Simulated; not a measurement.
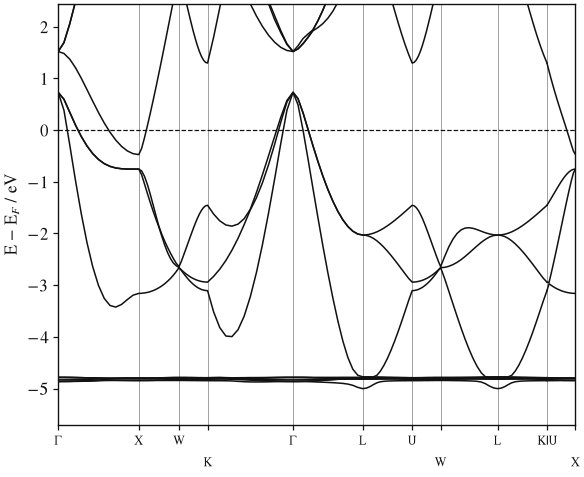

Band structure. Energies are counted from the Fermi level.

> Which system does the plot belong to?
A. fluorite-type CaF₂, space group Fm-3m (No. 225), 3 atoms in the primitive cell (cubic a = 5.462 Å); HSEsol
B. ScAlN₂ (ordered alloy on rocksalt lattice), space group P4/mmm, 4 atoms in the cell, relaxed with r2SCAN (a = 3.045 Å, c = 4.319 Å (tetragonal axes)); PBE
C. rocksalt LuAs, space group Fm-3m (No. 225), 2 atoms in the primitive cell (cubic a = 5.676 Å); LDA

C. A metal: 4 bands cross the Fermi level along this path. Bands cross the Fermi level on Γ–X, X–W, K–Γ, Γ–L and U–X, and not on W–K, L–U, U–W, W–L and L–K. At Γ the nearest levels lie 4.79 eV below and 0.73 eV above the Fermi level. A face-centred cubic lattice: the path Γ–X–W–K–Γ–L–U–W–L–K|U–X runs through the special points of its Brillouin zone.

Level of theory: LDA, built-in PAW, no spin polarisation, no spin-orbit coupling, 8×8×8 k mesh, 420 eV cutoff, Fermi-Dirac smearing of 0.05 eV.

Spin-orbit coupling is left out, which matters for Lu and As. The PAW data sets were made with another functional. Semilocal functionals put the filled 4f levels of Lu too high. The cell is at −6 GPa in this functional. The cell is a database's computed one.

Wall-clock times: PBE band structure (4 atoms), 2 s on 2 threads (processor not recorded); LDA band structure (2 atoms), 4.3 s on 2 threads of Arm Neoverse V1; HSEsol band structure (3 atoms), 64 s on 2 threads of Arm Neoverse V1. This isn't a like-for-like benchmark. Some hosts were shared, so the times are rough. The program was a development build.
